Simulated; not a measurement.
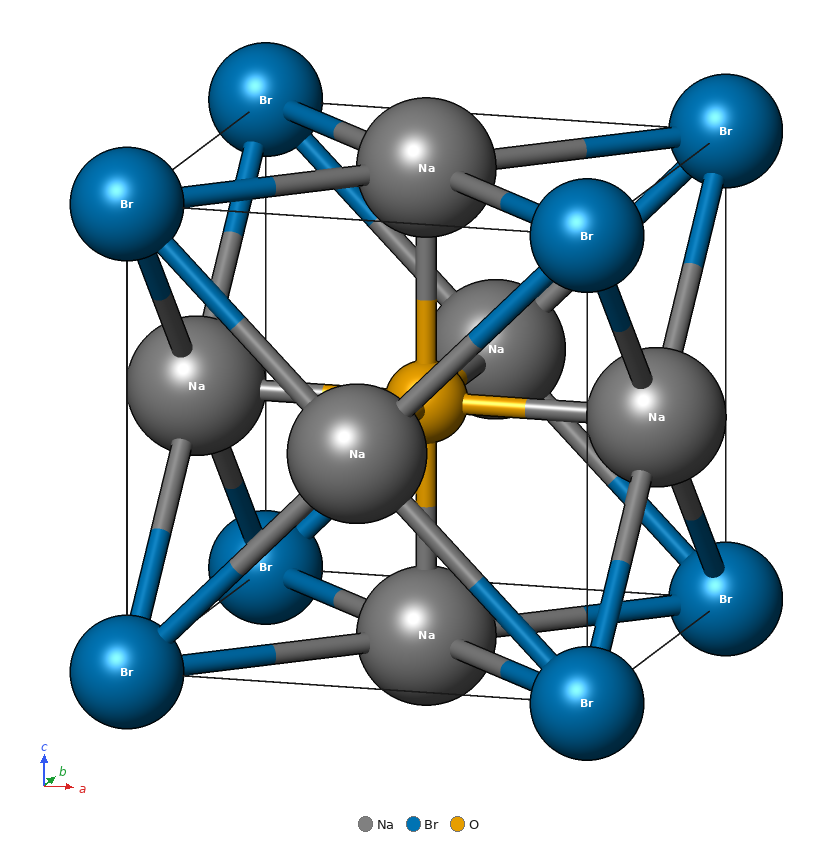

The structure above is drawn in ball-and-stick style and viewed slightly off an axis. The conventional unit cell is outlined; an atom on or near a face, edge or corner is repeated at each equivalent position.

Bonds shown: Br–Na up to 3.72 Å, Na–O up to 2.80 Å (cut-off distances).

Read off the composition.

Answer. Na3BrO. The cell holds 3 Na, 1 Br, 1 O, counting shared atoms by their share.

What kind of lattice is this?

Answer. Primitive cubic.

What kind of network do the bonds form?

Answer. The bonds build a three-dimensional framework.

Starting structure: a structure listed in the Materials Project. This is the structure after a relaxation with DFT, LDA, plane waves, PAW.

Run time: the LDA relaxation behind this (5 atoms in its input) took 4.7 s on 4 threads of Arm Neoverse V1, with a peak memory of 0.37 GiB. The host was shared, and the program was a development build.
